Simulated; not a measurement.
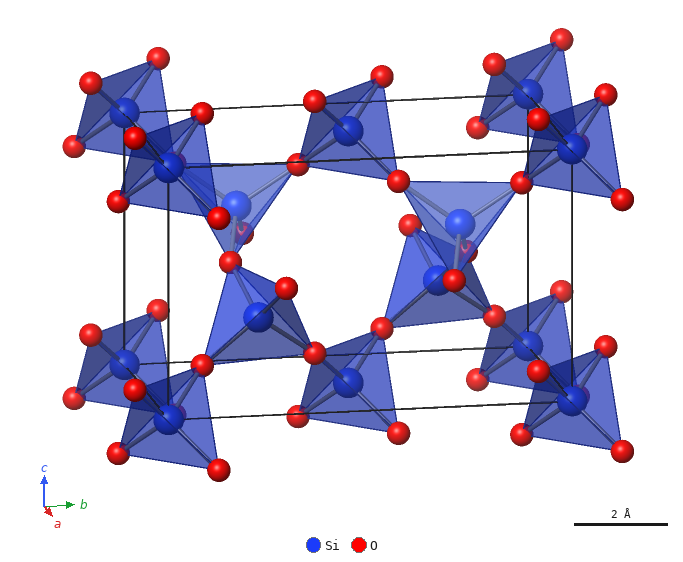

The crystal in a polyhedral representation, seen slightly off an axis. The conventional unit cell is drawn as a box. A few atoms beyond the faces are included.

SiO2, space group C222 (No. 21), a = 5.00 Å, b = 8.84 Å, c = 5.58 Å, α = 90.00°, β = 90.00°, γ = 90.00°.

Theory: DFT PBE, scalar-relativistic, plane waves, PAW. Numerical settings: a cutoff energy of 420 eV, k-points about 0.28 Å⁻¹ apart, Gaussian smearing of 0.05 eV, no spin polarisation.

**What is the electronic character?**

An insulator at this level, with a gap of 5.65 eV on the k-mesh (the true edges may lie between mesh points, so the gap can be somewhat smaller).

**What is the computed pressure?**

The computed pressure is 3.7 GPa (compressed: it would expand). The stress isn't hydrostatic: its largest component is 6.1 GPa in size.

The model was built from a measured structure from the Crystallography Open Database. The cell was then strained or its atoms displaced on purpose. An electronic-structure calculation with the program was run on it.

At this level of theory the run's own cell isn't at rest (forces up to 0.7 eV/Å), so its distances can differ from those at equilibrium, the more so the softer the solid.

Time and hardware: the PBE single point behind this (9 atoms in its input) needed 6.6 s of wall time on 2 threads of Arm Neoverse V1, with a peak memory of 0.39 GiB. Launch command: `dft run input.yaml --threads 2 --pin off --max-ram 5120MiB --backend cpu --events-out ev --progress --plain --runs-dir out`. The host was shared with other jobs. The program was a development build.
